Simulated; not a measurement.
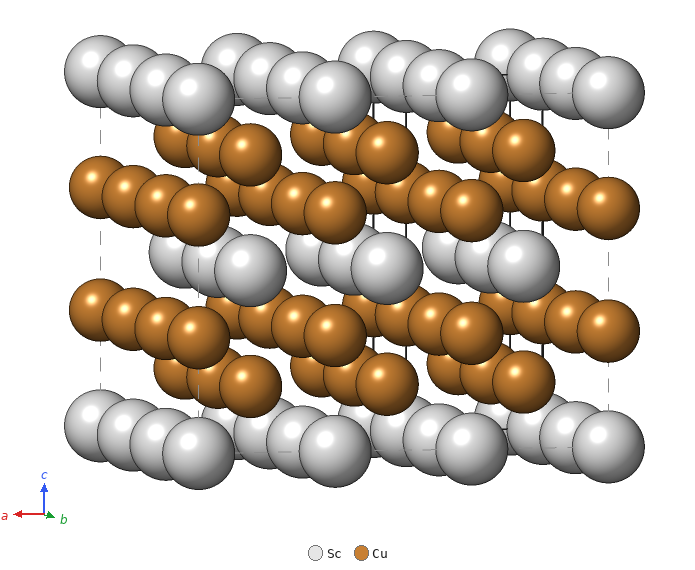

The image is a spheres-only drawing of a crystal, viewed from a general direction. Solid lines give the conventional unit cell, repeated here 3×3×1 times.

ScCu₂, space group I4/mmm (No. 139), a = 3.31 Å, b = 3.31 Å, c = 8.37 Å, α = 90.00°, β = 90.00°, γ = 90.00°.

All computed values are from the program, DFT PBE, scalar-relativistic, plane waves, PAW. Settings: 420 eV cutoff, k-points about 0.13 Å⁻¹ apart, Gaussian smearing of 0.1 eV, no spin polarisation.

### Is it conducting or gapped at this level?

A metal: bands cross the Fermi level.

### Give the pressure and its sign.

The computed pressure is 0.0 GPa, close to zero.

The structure comes from a structure listed in the Materials Project. Earlier steps of the study may have refined or changed the cell and positions. The program was used for an electronic-structure calculation on it.

Run time: the PBE single point behind this (3 atoms in its input) took 82 s of wall time on one thread of Intel Xeon Platinum 8488C (Sapphire Rapids), with a peak memory of 1.3 GiB. The host was shared, so the time is rough. The program was a development build.
